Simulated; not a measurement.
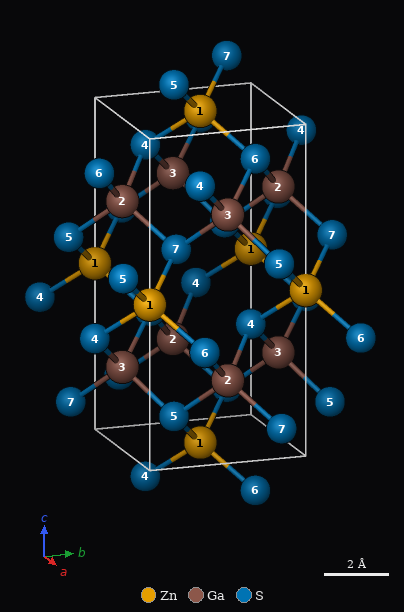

This is solid ZnGa2S4 (set up in I-42m). The picture is a ball-and-stick view of the conventional cell (2 times the calculation's cell), seen slightly off an axis. Lengths and directions refer to the drawn axes.

Computed with DFT r2SCAN, scalar-relativistic, plane waves, PAW. Set-up: plane-wave cutoff 500 eV; k-point mesh 8 × 8 × 8; occupations gaussian; smearing width 0.02 eV; no spin polarisation.

Now this is done to it. The volume is changed by +6.0 %. The cell's shape and the atoms are relaxed at that volume.

Question: Predict the response.

Answer: It costs 11.2 meV per atom. The pressure goes from 0.0 to −2.7 GPa. The gap on the k-mesh: 2.49 eV before, 2.27 eV after. The drawn cell changes as follows: a = b 5.192 → 5.279 Å (+1.7 %), c 10.798 → 11.070 Å (+2.5 %); the volume changes by +6.0 %. The largest moves relative to the cell, 0.057 Å, are those of S4, S5, S6 and S7. S4 goes along [2 2 −1]. Ga and Zn stay in place. Some distances before and after: S–Zn 2.331 → 2.360 Å, Ga–S 2.293 → 2.316 Å. The space group stays I-42m (No. 121).

Drawn alike, the variant:

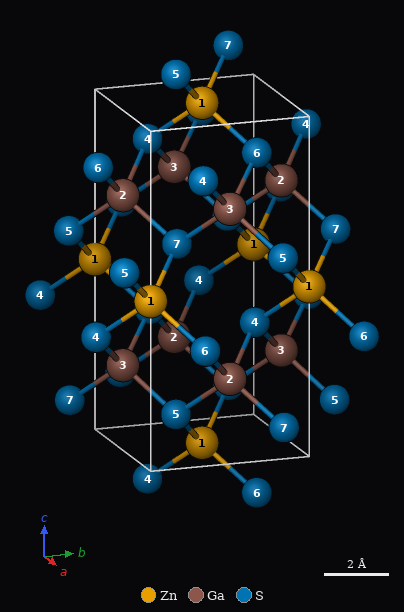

Wall time of the runs with 7 atoms in the input: r2SCAN cell relaxation, 1.7 min; r2SCAN fixed-volume relaxation, 2 min. They ran on 2 threads of AMD EPYC 7R43 (Zen 3). Launch command: `dft run input.yaml --threads 2 --pin off --max-ram 5120MiB --backend cpu --events-out ev --progress --plain --runs-dir out`. This isn't a like-for-like benchmark. The hosts were shared, and the program was a development build.
